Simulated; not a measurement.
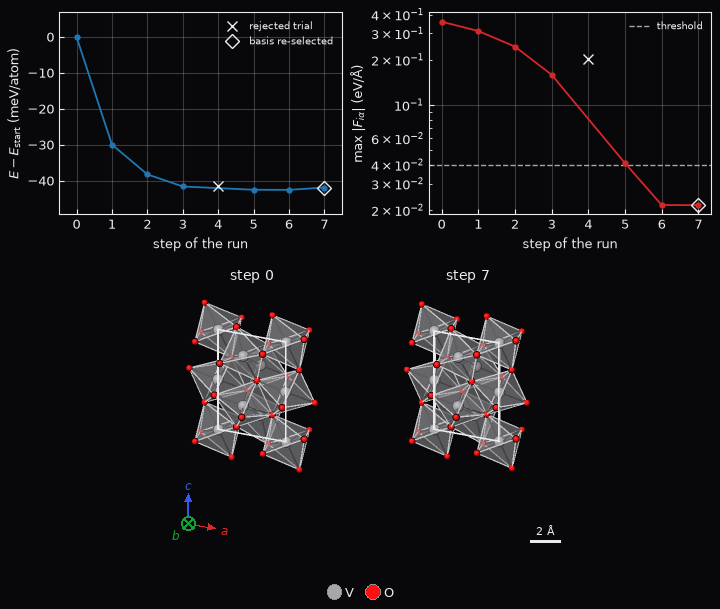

First and last geometry of a relaxation of crystalline V$_{3}$O$_{5}$ (built on the database_9 type) (coarse preliminary run), with the history of the run. The picture is a polyhedral view of the cell of the calculation, seen along the b axis.

Case: structure listed in a database for this formula (Cc, No. 9).

Level of theory: DFT r2SCAN, scalar-relativistic, plane waves, PAW. Settings: plane-wave cutoff 500 eV; k-point mesh 4 × 4 × 4; occupations gaussian; smearing width 0.1 eV; collinear spin; cell and atoms relaxed; force threshold 0.04 eV/Å; at most 70 steps.

Read the history and describe the run.

It converged. Over 5 accepted moves (7 points after the start) the energy falls by 41.9 meV per atom. Largest force component: 0.36 eV/Å at the start, 0.022 eV/Å at the end. Pressure: −12.74 GPa at the start and 0.06 GPa at the end. The line search rejected the trial step at point 4 of the run, counted from 0. The SCF was repeated once at an unchanged geometry on a basis and grid sized afresh for the cell, which shifted the energy by 0.6 meV per atom at most. The largest moves relative to the cell, 0.092 Å, are those of O atoms. Largest moves by element: O 0.092 Å, V 0.045 Å. The volume changes by −7.2 %, with a 5.196 → 4.968 Å (−4.4 %), b 5.714 → 5.598 Å (−2.0 %), c 7.109 → 7.004 Å (−1.5 %), α 109.7° → 109.8°, γ 117.0° → 116.3°. Some distances before and after: V–V 3.079 → 2.932 Å, O–V 2.062 → 1.931 Å, O–V 1.939 → 1.820 Å, V–V 3.054 → 2.935 Å. Among the angles between lasting bonds that change: V–O–V 102.0° → 97.0°, O–V–O 97.2° → 92.7°, O–V–O 83.1° → 87.2°. The space group (tolerance 0.01 Å) goes from Cc (No. 9) to C2/c (No. 15). The run took 12 min on 4 threads of Intel(R) Xeon(R) Platinum 8375C CPU @ 2.90GHz (Ice Lake), with other jobs on the host, peak memory 1.8 GiB.
